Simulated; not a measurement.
Here is a crystal structure:

```
Ti Si
1.0
     2.97137    0.00000    0.00000
     0.00000    3.23932    0.00000
     0.00000    0.00000    8.40949
Ti Si
2 4
Direct
  0.00000 0.00000 0.00000
  0.50000 0.50000 0.50000
  0.50000 0.50000 0.82964
  0.00000 0.00000 0.67036
  0.00000 0.00000 0.32964
  0.50000 0.50000 0.17036
```

Q: Summarise the structure in words.

A: The formula is TiSi2. Space group Immm (No. 71), lattice body-centred orthorhombic. The cell comprises 2 formula units: 2 Ti, 4 Si. Counting atoms within bonding range gives coordination numbers of Ti 10 and Si 9. Some metal-metal contacts may not be counted.

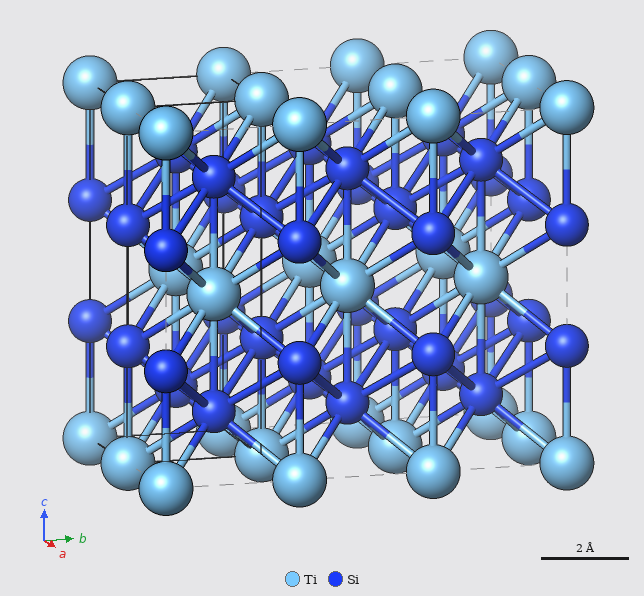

The structure above is drawn in ball-and-stick style and viewed slightly off an axis. A block of 2×3×1 cells is shown, with one conventional unit cell in solid outline.

Source of the structure: a structure listed in the Materials Project. The cell was then strained or its atoms displaced on purpose. A calculation with the program used it as input.

At this level of theory the cell isn't at rest (compressed, at 8 GPa), so its distances can differ from those at equilibrium, the more so the softer the solid.

Time and hardware: the PBE single point behind this (3 atoms in its input) needed 14 s (wall time) on one thread of AMD EPYC 9R45 (Zen 5), with a peak memory of 1 GiB. Command: `dft run input.yaml --threads 1 --pin off --max-ram 2560MiB --backend cpu --events-out ev --progress --plain --runs-dir out`. The host was shared, so the time is rough. The program was a development build.
